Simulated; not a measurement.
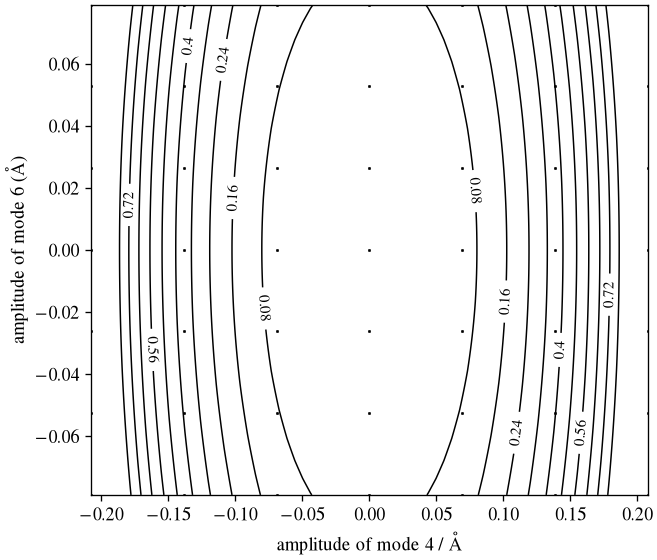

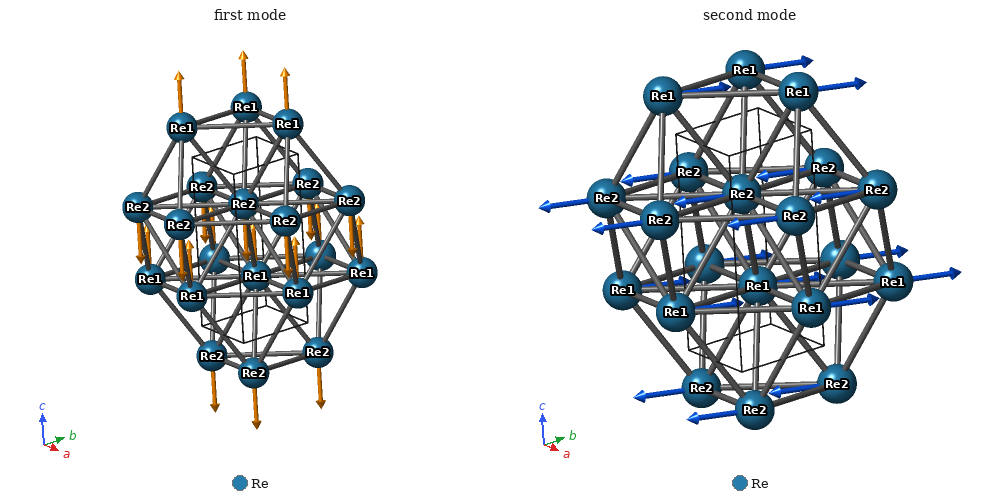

Energy landscape of Re (P6_3/mmc, No. 194; 2 atoms in the cell). 
- The energy is mapped over two normal modes frozen in (zone-centre modes of the 2-atom cell of this scan).
- First axis: amplitude of mode 4 (100 cm⁻¹), largest displacement. Second axis: amplitude of mode 6 (118 cm⁻¹), largest displacement.
- Nothing is relaxed (the cell and all other modes fixed).
- The grid has 7 × 7 points; 28 points were computed and 21 follow by symmetry.
- Points are written as (first, second).
- Energies: eV per cell, counted from the lowest grid point.
- Method: DFT PBEsol, scalar-relativistic, plane waves, PAW. Settings: cutoff 420 eV, k-mesh 18×18×10 in the order of the run's cell vectors, gaussian smearing 0.15 eV, no spin polarisation.

The picture shows contour lines labelled in eV (none above 0.8), dots at the grid points. Between grid points the surface is interpolated. The second picture is the structure at the lowest point

### Summarise what can be read from the map.

The lowest grid point is at (0.000 Å, 0.000 Å). No other kind of well shows on this grid. The highest grid point, (−0.208 Å, 0.079 Å), lies 1.20 eV above the lowest.

Each point was launched as `dft run input.yaml --threads 1 --pin off --max-ram 2048MiB --backend cpu --events-out ev --progress --plain --runs-dir out`. Time for the 28 points that were run: 14 min on 1 thread of Arm Neoverse N1, on a shared host.
